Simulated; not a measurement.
# ZrO2: rattled cells

This session takes ZrO2 and sets out to see what random moves of the atoms cost.

Program: an electronic-structure code. Level of theory: DFT PBE, scalar-relativistic, plane waves, PAW. These are calculated values, not measurements.

4 further runs of the same task are left out: 3 that didn't finish, 1 set aside as unsound or not needed.

## 1. The starting structure

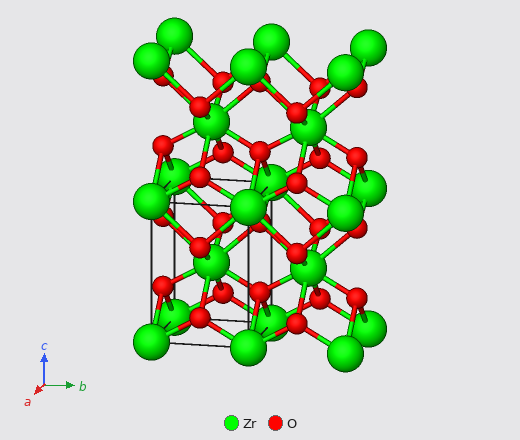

The starting structure, seen slightly off an axis (zirconium green, oxygen red). 1×2×2 cells are drawn. Atoms on the faces are drawn again on the opposite ones.

Structure file:

```cif
data_structure
_symmetry_space_group_name_H-M 'P4_2/nmc:1'
_symmetry_Int_Tables_number 137
_cell_length_a 3.6211
_cell_length_b 3.6211
_cell_length_c 5.2825
_cell_angle_alpha 90.000
_cell_angle_beta 90.000
_cell_angle_gamma 90.000
_cell_volume 69.26
loop_
_atom_site_label
_atom_site_type_symbol
_atom_site_symmetry_multiplicity
_atom_site_Wyckoff_symbol
_atom_site_fract_x
_atom_site_fract_y
_atom_site_fract_z
_atom_site_occupancy
Zr1 Zr 2 a 0.00000 0.00000 0.00000 1
O1 O 4 d 0.00000 0.50000 0.19279 1
```

This cell was relaxed beforehand with the same method: volume 11.54 Å³/atom, gap on the mesh 4.06 eV.

## 2. The reference cell

The reference gives a free energy of -10647.8472 eV, pressure 0.01 GPa, largest force 0.000 eV/Å and gap on the mesh 4.06 eV. It was computed beforehand with the settings of the runs below.

## 3. Setting up rattled cells

All atoms are moved at random with no net shift, in some cells together with a random strain.

## 4. Point rms move = 0.414 Å

File input.yaml:

```yaml
crystal:
  lattice:
    - [3.6210708618, 0.0, 0.0]
    - [0.0, 3.6210708618, 0.0]
    - [0.0, 0.0, 5.2824585185]
  atoms:
    - { symbol: Zr, position: [-0.0487393599, 0.0338484986, -0.0386527195] }
    - { symbol: Zr, position: [0.4849222135, 0.3488041026, 0.5792332142] }
    - { symbol: O, position: [-0.0342771601, 0.5257349763, 0.1845101672] }
    - { symbol: O, position: [0.1097101772, 0.5277359691, 0.6797764621] }
    - { symbol: O, position: [0.4513854103, 0.0672315756, 0.2457208447] }
    - { symbol: O, position: [0.536998719, -0.0033551223, 0.8494120313] }
basis:
  ecutwfc: 420
kpoints:
  mp_grid: { grid: [6, 6, 4] }
hamiltonian:
  xc: pbe
scf:
  occupations: { method: gaussian, width: 0.05 }
output:
  forces: true
  stress: true
  eigenvalues: true
```

On the command line:

```sh
> dft run input.yaml --threads 1 --pin off --max-ram 2560MiB --backend cpu --events-out ev --progress --plain --runs-dir out
```

Output, shortened:

```text
Warning: RAYON_NUM_THREADS=1 ignored (pool sized by the plan → 1); use --threads N
[...]
Pseudopotentials: kind: paw
Pseudopotential: Zr, paw, valence charge 12, recommended cutoff 420 eV (normal), Zr.paw
Pseudopotential: O, paw, valence charge 6, recommended cutoff 420 eV (normal), O.paw
Functional definition: PBE
[...]
Crystal: 6 atoms, lattice volume = 69.264 Å³
Basis set: ecut = 420 eV, 1345 PW (Γ), exchange–correlation on 50×50×72 points (8 copies of the dense FFT grid, shifted against one another)
Bands: 30, of which v1, the nominal top of the filled ones, is band 24 counted from 1 (23 counted from 0)
Symmetry: 1 space group operations
Space group: P1 (ITA 1), of the structure as read, at distance tolerance 4.1e-5 Å
k-points: 76 of 144 (time reversal used)
[...]
SCF iter   1: F=—  HF=-10637.620577 eV  |F-HF|=—  |Δ(HF+E_count)|=         —  Δρ=9.73e-3  dr2=3.97e-2  ethr=1.77e-3  ⟨swp⟩=6.0  Hψ=9530  notcnv=0
[...]
SCF iter   9: F=-10637.619523 eV  HF=-10637.619523 eV  |F-HF|=1.52e-8  |Δ(HF+E_count)|=   1.42e-7  Δρ=9.71e-6  dr2=5.08e-8  ethr=2.08e-10  ⟨swp⟩=6.9  Hψ=7954  notcnv=0
[...]
SCF converged after 9 iterations
Free energy (F): -10637.619523 eV
[...]
E sigma→0 (E₀):  -10637.619523 eV
Fermi energy:    13.129242 eV
[...]
--- Forces (eV/Å), atoms counted from 1 ---
  atom   1  Zr    14.64842935    -0.23951259    14.71269501
  atom   2  Zr    13.76310748    -1.81217217   -14.51891199
  atom   3  O     -0.73560996     0.64233945    -2.38934493
  atom   4  O    -14.75683281     4.93767111     5.04783207
  atom   5  O      0.18438720    -0.30391129     4.51816343
  atom   6  O    -13.10332558    -3.22418077    -7.37039031
[...]
--- Stress (GPa, compression-positive) ---
      118.105770     -17.857621      10.245028
      -17.857623      21.499708      -2.724566
       10.245029      -2.724566      26.681585
  P = ⅓ Tr σ = 55.4290 GPa (554.290 kbar)
--- Band table (eV; the first three rows and the last of 76) ---
[...]
```

Run time: 15 s. Hardware: 1 thread of Arm Neoverse V1, shared host; peak memory 0.37 GiB.

## 5. Variant: chi_scale 0.1, accuracy low, ecutwfc left out

input.yaml, as its differences from that of step 4:

```diff
@@ -12,4 +12,2 @@
     - { symbol: O, position: [0.536998719, -0.0033551223, 0.8494120313] }
-basis:
-  ecutwfc: 420
 kpoints:
@@ -20,5 +18,7 @@
   occupations: { method: gaussian, width: 0.05 }
+  initial_density: { chi_scale: 0.1 }
 output:
   forces: true
+  eigenvalues: true
   stress: true
-  eigenvalues: true
+accuracy: low
```

On the command line:

```sh
> dft run input.yaml --threads 1 --pin off --max-ram 2560MiB --backend cpu --events-out ev --progress --plain --runs-dir out
```

Output, shortened:

```text
Warning: RAYON_NUM_THREADS=1 ignored (pool sized by the plan → 1); use --threads N
[...]
[... 4 set-up lines as earlier in the session ...]
[...]
Crystal: 6 atoms, lattice volume = 69.264 Å³
Basis set: ecut = 420 eV, 1345 PW (Γ), exchange–correlation on 50×50×72 points (8 copies of the dense FFT grid, shifted against one another)
Bands: 30, of which v1, the nominal top of the filled ones, is band 24 counted from 1 (23 counted from 0)
[... 2 set-up lines as earlier in the session ...]
k-points: 76 of 144 (time reversal used)
[...]
SCF iter   1: F=—  HF=-10639.316746 eV  |F-HF|=—  |Δ(HF+E_count)|=         —  Δρ=9.55e-2  dr2=6.21e0  ethr=3.10e-3  ⟨swp⟩=6.0  Hψ=9215  notcnv=0
[...]
SCF iter   9: F=-10637.619523 eV  HF=-10637.619523 eV  |F-HF|=8.15e-9  |Δ(HF+E_count)|=   2.29e-7  Δρ=5.20e-6  dr2=2.48e-8  ethr=2.08e-10  ⟨swp⟩=7.4  Hψ=10072  notcnv=0
[...]
SCF converged after 9 iterations
Free energy (F): -10637.619523 eV
[...]
E sigma→0 (E₀):  -10637.619523 eV
Fermi energy:    13.129235 eV
[...]
--- Forces (eV/Å), atoms counted from 1 ---
  atom   1  Zr    14.64824988    -0.23956780    14.71248876
  atom   2  Zr    13.76315317    -1.81226530   -14.51877717
  atom   3  O     -0.73560649     0.64233250    -2.38934489
  atom   4  O    -14.75675296     4.93767471     5.04779013
  atom   5  O      0.18436852    -0.30387810     4.51819696
  atom   6  O    -13.10340961    -3.22421116    -7.37039633
[...]
--- Stress (GPa, compression-positive) ---
      118.105136     -17.857701      10.244718
      -17.857702      21.499567      -2.724452
       10.244719      -2.724453      26.681553
  P = ⅓ Tr σ = 55.4288 GPa (554.288 kbar)
--- Band table (eV; the first three rows and the last of 76) ---
[...]
```

Wall time 17 s (1 thread of Arm Neoverse V1, shared host); peak memory 0.35 GiB.

| run | ending | energy change | pressure (GPa) | gap (eV) | force (eV/Å) | cycles | time |
| --- | --- | --- | --- | --- | --- | --- | --- |
| step 4 | converged | 0 | 55.4 | 0.37 | 20.76 | 9 | 15 s |
| variant | converged | 0.0 meV/atom | 55.4 | 0.37 | 20.76 | 9 | 17 s |

Energy and cycle count are those of the reference, so the change (start) left the result and the number of cycles as they were.

## 6. Point rms move = 0.224 Å

File input.yaml:

```yaml
crystal:
  lattice:
    - [3.6089137176, 0.0054457687, -0.0117208433]
    - [0.0054457687, 3.6289935503, 0.0052361401]
    - [-0.0170984967, 0.0076385396, 5.3271685119]
  atoms:
    - { symbol: Zr, position: [-0.0269456748, 0.0640940423, -0.0248373156] }
    - { symbol: Zr, position: [0.5304518019, 0.5327866611, 0.5286833896] }
    - { symbol: O, position: [0.0221461801, 0.4960891934, 0.1702416511] }
    - { symbol: O, position: [-0.0054750913, 0.4682991049, 0.7303814142] }
    - { symbol: O, position: [0.4515603067, -0.0583204898, 0.2882425458] }
    - { symbol: O, position: [0.5282624773, -0.0029485118, 0.8072883149] }
basis:
  ecutwfc: 420
kpoints:
  mp_grid: { grid: [6, 6, 4] }
hamiltonian:
  xc: pbe
scf:
  occupations: { method: gaussian, width: 0.05 }
output:
  forces: true
  stress: true
  eigenvalues: true
```

On the command line:

```sh
> dft run input.yaml --threads 1 --pin off --max-ram 2560MiB --backend cpu --events-out ev --progress --plain --runs-dir out
```

Output, shortened:

```text
[...]
SCF converged after 7 iterations
Free energy (F): -10645.358915 eV
[...]
E sigma→0 (E₀):  -10645.358915 eV
Fermi energy:    12.939739 eV
[...]
--- Forces (eV/Å), atoms counted from 1 ---
  atom   1  Zr     4.04730157    -3.54800645     5.54933154
  atom   2  Zr    -1.67976739    -0.47558038    -3.05671417
  atom   3  O     -1.42980750     0.83917435     2.43432874
  atom   4  O      1.78725282     2.37833923    -3.93412266
  atom   5  O      1.64460975     1.71969460     1.92108076
  atom   6  O     -4.36957439    -0.91361270    -2.91392851
[...]
--- Stress (GPa, compression-positive) ---
       21.237723       3.254627      12.080144
        3.254627      12.483114      -0.057755
       12.080144      -0.057755      10.449161
  P = ⅓ Tr σ = 14.7233 GPa (147.233 kbar)
--- Band table (eV; the first three rows and the last of 76) ---
[...]
```

Run time: 14 s. Hardware: 1 thread of Arm Neoverse V1, shared host; peak memory 0.37 GiB.

## 7. Changing settings: occupations.width 0.2, preconditioner kerker_dos

input.yaml, as its differences from that of step 6:

```diff
@@ -19,6 +19,7 @@
 scf:
-  occupations: { method: gaussian, width: 0.05 }
+  occupations: { method: gaussian, width: 0.2 }
+  mixing: { preconditioner: kerker_dos }
 output:
   forces: true
+  eigenvalues: true
   stress: true
-  eigenvalues: true
```

On the command line:

```sh
> dft run input.yaml --threads 1 --pin off --max-ram 2560MiB --backend cpu --events-out ev --progress --plain --runs-dir out
```

Output, shortened:

```text
Warning: RAYON_NUM_THREADS=1 ignored (pool sized by the plan → 1); use --threads N
[...]
[... 4 set-up lines as earlier in the session ...]
[...]
Crystal: 6 atoms, lattice volume = 69.767 Å³
Basis set: ecut = 420 eV, 1363 PW (Γ), exchange–correlation on 50×50×72 points (8 copies of the dense FFT grid, shifted against one another)
Bands: 30, of which v1, the nominal top of the filled ones, is band 24 counted from 1 (23 counted from 0)
[... 2 set-up lines as earlier in the session ...]
k-points: 76 of 144 (time reversal used)
[...]
SCF iter   1: F=—  HF=-10645.358196 eV  |F-HF|=—  |Δ(HF+E_count)|=         —  Δρ=3.80e-3  dr2=3.86e-3  ethr=1.77e-3  ⟨swp⟩=4.9  Hψ=9161  notcnv=0
[...]
SCF iter   8: F=-10645.358915 eV  HF=-10645.358915 eV  |F-HF|=1.30e-9  |Δ(HF+E_count)|=   1.13e-7  Δρ=8.06e-6  dr2=2.32e-8  ethr=2.08e-10  ⟨swp⟩=6.2  Hψ=8504  notcnv=0
[...]
SCF converged after 8 iterations
Free energy (F): -10645.358915 eV
[...]
E sigma→0 (E₀):  -10645.358915 eV
Fermi energy:    12.933092 eV
[...]
--- Forces (eV/Å), atoms counted from 1 ---
  atom   1  Zr     4.04726865    -3.54803380     5.54925295
  atom   2  Zr    -1.67978304    -0.47555375    -3.05665178
  atom   3  O     -1.42979650     0.83911981     2.43428283
  atom   4  O      1.78727607     2.37832600    -3.93411614
  atom   5  O      1.64460167     1.71968603     1.92105722
  atom   6  O     -4.36957436    -0.91358334    -2.91385038
[...]
--- Stress (GPa, compression-positive) ---
       21.237544       3.254524      12.080180
        3.254523      12.483456      -0.057825
       12.080179      -0.057826      10.449405
  P = ⅓ Tr σ = 14.7235 GPa (147.235 kbar)
--- Band table (eV; the first three rows and the last of 76) ---
[...]
```

It took 14 s on 1 thread of Arm Neoverse V1, shared host; peak memory 0.36 GiB.

| run | ending | energy change | pressure (GPa) | gap (eV) | force (eV/Å) | cycles | time |
| --- | --- | --- | --- | --- | --- | --- | --- |
| step 6 | converged | 0 | 14.7 | 3.09 | 7.73 | 7 | 14 s |
| variant | converged | 0.0 meV/atom (σ→0) | 14.7 | 3.09 | 7.73 | 8 | 14 s |

The changed input (smearing and mixing) leaves the energy the same to the digits printed. Cost: 8 SCF cycles against 7.

## 8. rms move = 0.112 Å

File input.yaml:

```yaml
crystal:
  lattice:
    - [3.6021082455, 0.004283222, -0.2241223253]
    - [0.004283222, 3.5254100575, 0.1129123408]
    - [-0.3269521453, 0.1647177809, 4.9627453446]
  atoms:
    - { symbol: Zr, position: [-0.0419854004, 0.0013385709, 0.0022600157] }
    - { symbol: Zr, position: [0.5119418828, 0.4702053358, 0.5233565166] }
    - { symbol: O, position: [-0.0056970366, 0.4999855255, 0.1789878647] }
    - { symbol: O, position: [0.0020180736, 0.5027940836, 0.6972584169] }
    - { symbol: O, position: [0.5116848711, 0.0092665814, 0.3019452146] }
    - { symbol: O, position: [0.5220376094, 0.0164099029, 0.7961919714] }
basis:
  ecutwfc: 420
kpoints:
  mp_grid: { grid: [6, 6, 4] }
hamiltonian:
  xc: pbe
scf:
  occupations: { method: gaussian, width: 0.05 }
output:
  forces: true
  stress: true
  eigenvalues: true
```

On the command line:

```sh
> dft run input.yaml --threads 1 --pin off --max-ram 2560MiB --backend cpu --events-out ev --progress --plain --runs-dir out
```

Output, shortened:

```text
Warning: RAYON_NUM_THREADS=1 ignored (pool sized by the plan → 1); use --threads N
[...]
[... 4 set-up lines as earlier in the session ...]
[...]
Crystal: 6 atoms, lattice volume = 62.696 Å³
Basis set: ecut = 420 eV, 1219 PW (Γ), exchange–correlation on 50×48×72 points (8 copies of the dense FFT grid, shifted against one another)
Bands: 30, of which v1, the nominal top of the filled ones, is band 24 counted from 1 (23 counted from 0)
[... 1 set-up line as earlier in the session ...]
Space group: P1 (ITA 1), of the structure as read, at distance tolerance 4.0e-5 Å
k-points: 76 of 144 (time reversal used)
[...]
SCF iter   1: F=—  HF=-10645.613024 eV  |F-HF|=—  |Δ(HF+E_count)|=         —  Δρ=4.64e-3  dr2=5.10e-3  ethr=1.77e-3  ⟨swp⟩=5.9  Hψ=9756  notcnv=0
[...]
SCF iter   7: F=-10645.613241 eV  HF=-10645.613241 eV  |F-HF|=3.44e-8  |Δ(HF+E_count)|=   3.55e-7  Δρ=8.25e-6  dr2=3.19e-8  ethr=2.08e-10  ⟨swp⟩=6.1  Hψ=8642  notcnv=0
[...]
SCF converged after 7 iterations
Free energy (F): -10645.613241 eV
[...]
E sigma→0 (E₀):  -10645.613241 eV
Fermi energy:    14.721099 eV
[...]
--- Forces (eV/Å), atoms counted from 1 ---
  atom   1  Zr     6.22706559     0.76413302     3.21550098
  atom   2  Zr    -2.99867419     1.44867472    -4.07058594
  atom   3  O     -0.09987630    -0.81615819     2.24165412
  atom   4  O      2.58025007     0.55755570     0.65585878
  atom   5  O      0.49373394    -0.60922420    -0.13033003
  atom   6  O     -6.20252325    -1.34497139    -1.91215253
[...]
--- Stress (GPa, compression-positive) ---
       44.533411      -1.712654      25.620118
       -1.712654      33.262159      -8.879801
       25.620121      -8.879802      46.977127
  P = ⅓ Tr σ = 41.5909 GPa (415.909 kbar)
--- Band table (eV; the first three rows and the last of 76) ---
[...]
```

It took 12 s on 1 thread of Arm Neoverse V1, shared host; peak memory 0.36 GiB.

## 9. Point rms move = 0.226 Å

File input.yaml:

```yaml
crystal:
  lattice:
    - [3.6339318443, 0.0626143364, 0.0817048019]
    - [0.0626143364, 3.6623242887, 0.061539215]
    - [0.1191918754, 0.0897740926, 5.6545072321]
  atoms:
    - { symbol: Zr, position: [0.0656661777, -0.0643317757, -0.020471109] }
    - { symbol: Zr, position: [0.4877266711, 0.4785633342, 0.5221940308] }
    - { symbol: O, position: [-0.0031301645, 0.5235085802, 0.2112537359] }
    - { symbol: O, position: [-0.0305840423, 0.5388458512, 0.6436381829] }
    - { symbol: O, position: [0.4955219243, 0.0418365703, 0.3306125437] }
    - { symbol: O, position: [0.4847994337, -0.0184225601, 0.8127726158] }
basis:
  ecutwfc: 420
kpoints:
  mp_grid: { grid: [6, 6, 4] }
hamiltonian:
  xc: pbe
scf:
  occupations: { method: gaussian, width: 0.05 }
output:
  forces: true
  stress: true
  eigenvalues: true
```

On the command line:

```sh
> dft run input.yaml --threads 1 --pin off --max-ram 2560MiB --backend cpu --events-out ev --progress --plain --runs-dir out
```

Output, shortened:

```text
Warning: RAYON_NUM_THREADS=1 ignored (pool sized by the plan → 1); use --threads N
[...]
[... 4 set-up lines as earlier in the session ...]
[...]
Crystal: 6 atoms, lattice volume = 75.177 Å³
Basis set: ecut = 420 eV, 1469 PW (Γ), exchange–correlation on 50×50×80 points (8 copies of the dense FFT grid, shifted against one another)
Bands: 30, of which v1, the nominal top of the filled ones, is band 24 counted from 1 (23 counted from 0)
[... 1 set-up line as earlier in the session ...]
Space group: P1 (ITA 1), of the structure as read, at distance tolerance 4.2e-5 Å
k-points: 76 of 144 (time reversal used)
[...]
SCF iter   1: F=—  HF=-10645.109386 eV  |F-HF|=—  |Δ(HF+E_count)|=         —  Δρ=4.42e-3  dr2=1.26e-2  ethr=1.77e-3  ⟨swp⟩=5.3  Hψ=9383  notcnv=0
[...]
SCF iter   8: F=-10645.108624 eV  HF=-10645.108624 eV  |F-HF|=3.11e-8  |Δ(HF+E_count)|=   1.73e-8  Δρ=6.97e-6  dr2=3.36e-8  ethr=2.08e-10  ⟨swp⟩=5.4  Hψ=8743  notcnv=0
[...]
SCF converged after 8 iterations
Free energy (F): -10645.108624 eV
[...]
E sigma→0 (E₀):  -10645.108624 eV
Fermi energy:    11.675456 eV
[...]
--- Forces (eV/Å), atoms counted from 1 ---
  atom   1  Zr    -6.46901935     0.43211731     5.51368762
  atom   2  Zr    -0.35108844     0.52624638    -4.87076955
  atom   3  O      0.64931341    -0.31202753    -2.81999927
  atom   4  O      1.56932326     0.07148021     3.97387564
  atom   5  O     -0.33584673    -1.65283626     0.12172325
  atom   6  O      4.93730021     0.93506426    -1.91856505
[...]
--- Stress (GPa, compression-positive) ---
       28.513977      -3.044225     -12.306470
       -3.044225      -5.318803      -0.769422
      -12.306473      -0.769421      -4.548011
  P = ⅓ Tr σ = 6.2157 GPa (62.157 kbar)
--- Band table (eV; the first three rows and the last of 76) ---
[...]
```

Wall time 16 s (1 thread of Arm Neoverse V1, shared host); peak memory 0.38 GiB.

## 10. Point rms move = 0.173 Å

File input.yaml:

```yaml
crystal:
  lattice:
    - [3.6210708618, 0.0, 0.0]
    - [0.0, 3.6210708618, 0.0]
    - [0.0, 0.0, 5.2824585185]
  atoms:
    - { symbol: Zr, position: [0.0517944463, -0.0195666989, -0.0129513623] }
    - { symbol: Zr, position: [0.4726956991, 0.4784722265, 0.5163362461] }
    - { symbol: O, position: [-0.0228867106, 0.483303967, 0.2001572269] }
    - { symbol: O, position: [0.0121414426, 0.5206675373, 0.6785812948] }
    - { symbol: O, position: [0.5001354116, 0.0229219657, 0.2722888735] }
    - { symbol: O, position: [0.4861197109, 0.0142010024, 0.845587721] }
basis:
  ecutwfc: 420
kpoints:
  mp_grid: { grid: [6, 6, 4] }
hamiltonian:
  xc: pbe
scf:
  occupations: { method: gaussian, width: 0.05 }
output:
  forces: true
  stress: true
  eigenvalues: true
```

On the command line:

```sh
> dft run input.yaml --threads 1 --pin off --max-ram 2560MiB --backend cpu --events-out ev --progress --plain --runs-dir out
```

Output, shortened:

```text
[...]
SCF converged after 8 iterations
Free energy (F): -10645.609375 eV
[...]
E sigma→0 (E₀):  -10645.609375 eV
Fermi energy:    13.116753 eV
[...]
--- Forces (eV/Å), atoms counted from 1 ---
  atom   1  Zr    -6.44928977    -0.40419059     6.15324705
  atom   2  Zr     2.40051622    -0.12738751    -5.03142720
  atom   3  O      1.06138807     0.91032199    -0.96188251
  atom   4  O     -2.53300273     0.09187254     1.98559928
  atom   5  O     -0.82741624    -1.13574158     4.03717285
  atom   6  O      6.34780078     0.66513016    -6.18271995
[...]
--- Stress (GPa, compression-positive) ---
       36.752336       0.757161     -15.486933
        0.757161      -4.634898       0.626321
      -15.486933       0.626321       7.792625
  P = ⅓ Tr σ = 13.3034 GPa (133.034 kbar)
--- Band table (eV; the first three rows and the last of 76) ---
[...]
```

It took 16 s on 1 thread of Arm Neoverse V1, shared host; peak memory 0.37 GiB.

## 11. Results of the scan

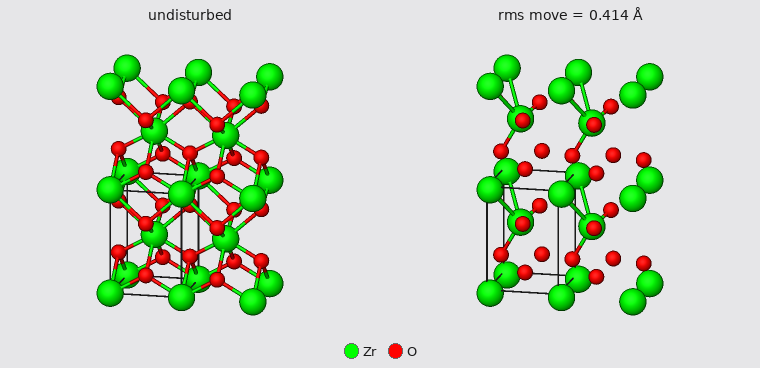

The undisturbed cell and the costliest point of the scan, at one scale, with neighbouring cells.

All points in order; energies are free energies above the reference cell:

```csv
rms move (Å),ΔE (meV/atom),largest force (eV/Å),shortest distance (Å),pressure (GPa),gap on the mesh (eV)
0.000,0.0,0.00,2.08,0.0,4.06
0.112,372.3,7.05,1.76,41.6,3.90
0.173,373.0,8.92,1.75,13.3,3.01
0.224,414.7,7.73,1.85,14.7,3.09
0.226,456.4,8.51,1.77,6.2,2.80
0.414,1704.6,20.76,1.60,55.4,0.37
```

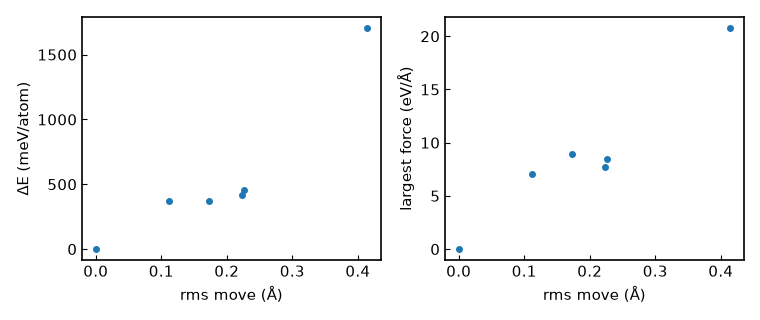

ΔE and largest force along the scan.

## 12. Summary of results

| quantity | value |
| --- | --- |
| costliest cell | 1704.6 meV/atom at an rms move of 0.414 Å |
| step 5, run with chi_scale 0.1, accuracy low, ecutwfc left out (against step 4) | 0.0 meV/atom |
| step 7, run with occupations.width 0.2, preconditioner kerker_dos (against step 6) | 0.0 meV/atom |

In words: The cost runs from 372.3 to 1704.6 meV/atom. Energy over the square of the rms move lies between 8.3 and 29.6 eV/Å² per atom; a harmonic solid under isotropic random moves would keep it roughly constant, while strain and close contacts change it. The gap on the mesh stays between 0.37 and 4.06 eV. Where forces pass 15 eV/Å atoms stand far too close, the PAW spheres overlap strongly and those numbers are rough.
